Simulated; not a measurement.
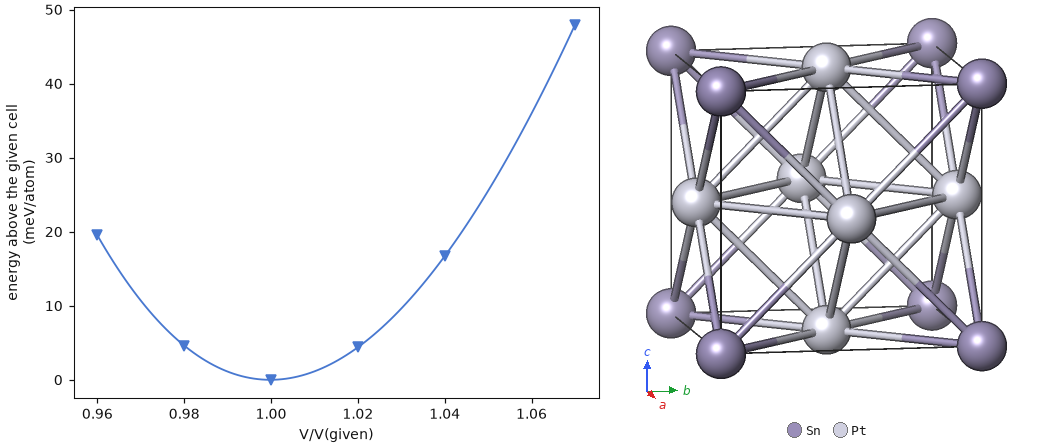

Plotted: energy above the given cell against V/V(given) for SnPt₃, space group Pm-3m (No. 221). The conventional cell is drawn beside the plot.

The given structure:
```yaml
crystal:
  lattice:
    - [4.02537, 0.00000, 0.00000]
    - [0.00000, 4.02537, 0.00000]
    - [0.00000, 0.00000, 4.02537]
  atoms:
    - { symbol: Sn, position: [0.00000, 0.00000, 0.00000] }
    - { symbol: Pt, position: [0.00000, 0.50000, 0.50000] }
    - { symbol: Pt, position: [0.50000, 0.00000, 0.50000] }
    - { symbol: Pt, position: [0.50000, 0.50000, 0.00000] }
```

Method: plane-wave density functional theory, PAW datasets, Gaussian smearing 0.05 eV: equation of state, the given cell scaled in volume with shape and atoms relaxed at each volume (as far as symmetry leaves them free); third-order Birch-Murnaghan fit. Level: r2SCAN, no spin polarisation.

```tsv
setting	value
PAW set	soft_2
wave cutoff	500 eV
k mesh	8×8×8
```

V(given) is 16.31 Å³/atom.

This calculation gives: equilibrium volume 16.30 Å³/atom and bulk modulus 221 GPa.

Now the level changes from r2SCAN to PBE, each curve being scaled from that level's own relaxed cell. The second calculation uses wave cutoff 420.0 eV. How do these quantities change?

The equilibrium volume rises from 16.30 to 16.74 Å³/atom (+2.7 %) and the bulk modulus falls from 221 to 198 GPa (−10 %).

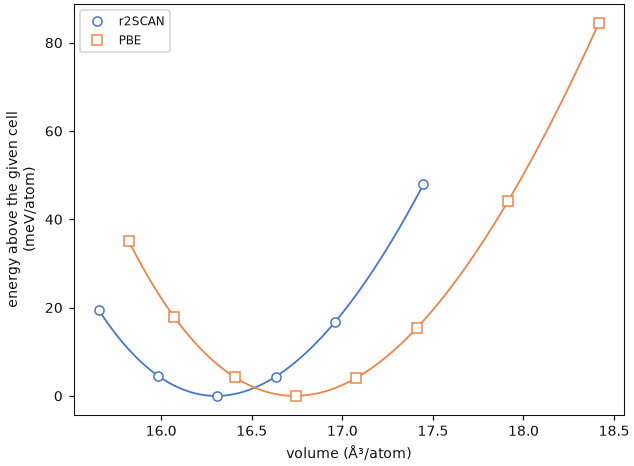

The two results together.

V0 and the bulk modulus come from third-order Birch–Murnaghan fits.

Wall times with 4 atoms in the input, where recorded: PBE single point (8 runs), 0.69 to 7.1 s each; r2SCAN single point (6 runs), 1.2 to 8.3 s each. They ran on 4 threads of AMD EPYC 9R45 (Zen 5). Launch command: `dft run input.yaml --threads 4 --pin off --max-ram 7168MiB --backend cpu --events-out ev --progress --plain --runs-dir out`. The times give a sense of scale, and aren't a controlled comparison. The hosts were shared, so the times are rough. The program was a development build.
